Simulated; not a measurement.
# Calculations on AlP

Part 1: Relaxation

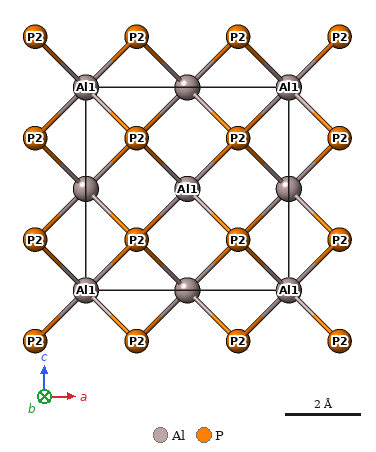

This is the input geometry for a relaxation of crystalline AlP (set up in F-43m). The picture is a ball-and-stick view of the conventional cell (4 times the calculation's cell), seen along the b axis. Lengths and directions refer to the drawn axes.

The calculation used an electronic-structure code, DFT PBE, scalar-relativistic, plane waves, PAW.

Input
```yaml
crystal:
  lattice:
    - [0.0, 2.736483713, 2.736483713]
    - [2.736483713, 0.0, 2.736483713]
    - [2.736483713, 2.736483713, 0.0]
  atoms:
    - { symbol: Al, position: [0.0, 0.0, 0.0] }
    - { symbol: P, position: [0.75, 0.75, 0.75] }
basis:
  ecutwfc: 420
kpoints:
  mp_grid: { grid: [8, 8, 8] }
hamiltonian:
  xc: pbe
scf:
  occupations: { method: gaussian, width: 0.02 }
output:
  forces: true
  stress: true
  eigenvalues: true
relax:
  adjacent_minimum: "off"
  f_tol: 0.005
  max_steps: 80
  cell: { stress_tol: 0.05 }
```

Run as
```bash
dft run input.yaml --threads 1 --pin off --max-ram 2560MiB --backend cpu --events-out ev --progress --plain --runs-dir out
```

**Where does the relaxation end?**

The energy falls by 2.0 meV per atom in 2 accepted moves (3 points after the start). All forces vanish by symmetry, so only the cell relaxes. Pressure: 1.64 GPa at the start and 0.02 GPa at the end. The SCF was repeated once at an unchanged geometry on a basis and grid sized afresh for the cell, which shifted the energy by 0.1 meV per atom at most. The atoms keep their places relative to the cell (all moves are under 0.005 Å). The volume changes by +1.9 %, with a = b = c 5.473 → 5.507 Å (+0.6 %). Among the contacts that change: Al1–P2 2.370 → 2.385 Å. The space group stays F-43m (No. 216).

Part 2: Relaxation

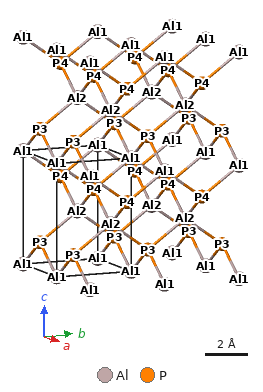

Solid AlP (set up in Imm2), before the relaxation. Style: ball-and-stick. Shown: the cell of the calculation, repeated 2 × 2 × 2 with one cell outlined, slightly off an axis.

Case: uniaxial strain along a of +2.0 %; b, c and atoms relaxed.

These are results of an electronic-structure code, DFT PBE, scalar-relativistic, plane waves, PAW, not measurements.

The input:
```yaml
crystal:
  lattice:
    - [2.8087433448, 2.8087433448, 0.0]
    - [-2.7399015961, 2.7399015961, 0.0]
    - [0.0, 0.0, 5.4798031923]
  atoms:
    - { symbol: Al, position: [0.0, 0.0, 0.0007322656] }
    - { symbol: Al, position: [0.5, 0.5, 0.5007322656] }
    - { symbol: P, position: [0.5, 0.0, 0.2492677344] }
    - { symbol: P, position: [0.0, 0.5, 0.7492677344] }
basis:
  ecutwfc: 420
kpoints:
  mp_grid: { grid: [8, 8, 6] }
hamiltonian:
  xc: pbe
scf:
  occupations: { method: gaussian, width: 0.02 }
output:
  forces: true
  stress: true
  eigenvalues: true
relax:
  adjacent_minimum: "off"
  f_tol: 0.008
  max_steps: 40
  cell: { stress_tol: 0.015, fix: [a, angles] }
```

Run as
```bash
dft run input.yaml --threads 1 --pin off --max-ram 2560MiB --backend cpu --events-out ev --progress --plain --runs-dir out
```

Question: Where does the relaxation end?

Answer: The energy falls by 0.5 meV per atom in 2 accepted moves (3 points after the start). The largest force component goes from 0.11 to 0.00028 eV/Å. The pressure goes from −0.76 to −0.78 GPa. At 1 point the geometry stayed and the basis and grid were re-selected for the new cell (energy shift of less than 0.05 meV per atom at most each time). The atoms keep their places relative to the cell (all moves are under 0.005 Å). The drawn cell changes at constant volume: a unchanged at 3.972 Å, b 3.875 → 3.893 Å (+0.5 %), c 5.480 → 5.454 Å (−0.5 %). Near-neighbour distances that change, for instance: Al1–P4 2.377 → 2.386 Å, Al1–P3 2.408 → 2.400 Å. The run took 41 s on 1 thread of AMD EPYC 7R43 64-Core Processor (Zen 3), on a shared host, peak memory 0.48 GiB.

History of the run:

```
step  E − E(0), meV/atom  largest force component, eV/Å  pressure, GPa  volume, Å³/atom                      note
   0                0.00                         0.1060          -0.76           21.085                          
   1               -0.46                         0.0483          -0.75           21.079                          
   2               -0.53                         0.0003          -0.78           21.084                          
   3               -0.53                         0.0003          -0.78           21.084  same geometry, new basis
```

Part 3: Series

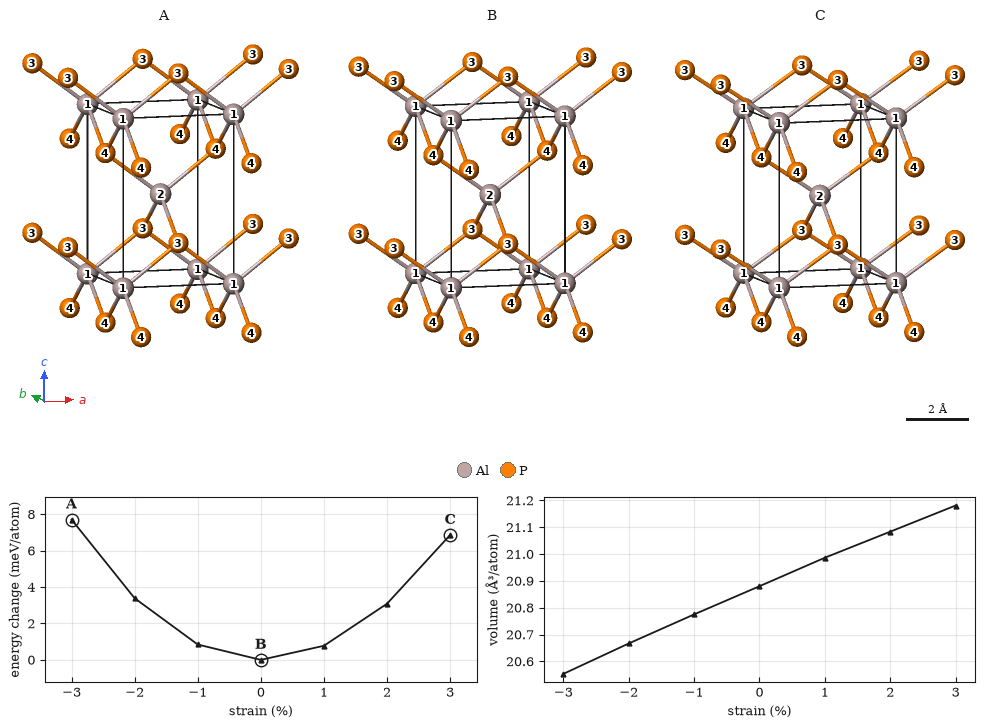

Members of a series of calculations on solid AlP (set up in F-43m), marked on the first curve. The picture is a ball-and-stick view of the cell of the calculation, seen slightly off an axis.

Theory: DFT PBE, scalar-relativistic, plane waves, PAW. (plane-wave cutoff 420 eV; k-point mesh 8 × 8 × 6; occupations gaussian; smearing width 0.02 eV; no spin polarisation)

Q: Which kind of strain is it, and how does the structure respond?

A: Uniaxial strain along a; b, c and atoms relaxed. A (strain −3.0 %): energy change 7.7 meV/atom, volume 20.55 Å³ per atom. B (strain 0.0 %): energy change 0.0 meV/atom, volume 20.88 Å³ per atom. C (strain 3.0 %): energy change 6.9 meV/atom, volume 21.18 Å³ per atom. The rest compares A with C. The drawn cell changes as follows: a 3.777 → 4.011 Å (+6.2 %), b 3.898 → 3.893 Å (−0.1 %), c 5.583 → 5.426 Å (−2.8 %); the volume changes by +3.1 %. Near-neighbour distances before and after: Al–P 2.364 → 2.408 Å.
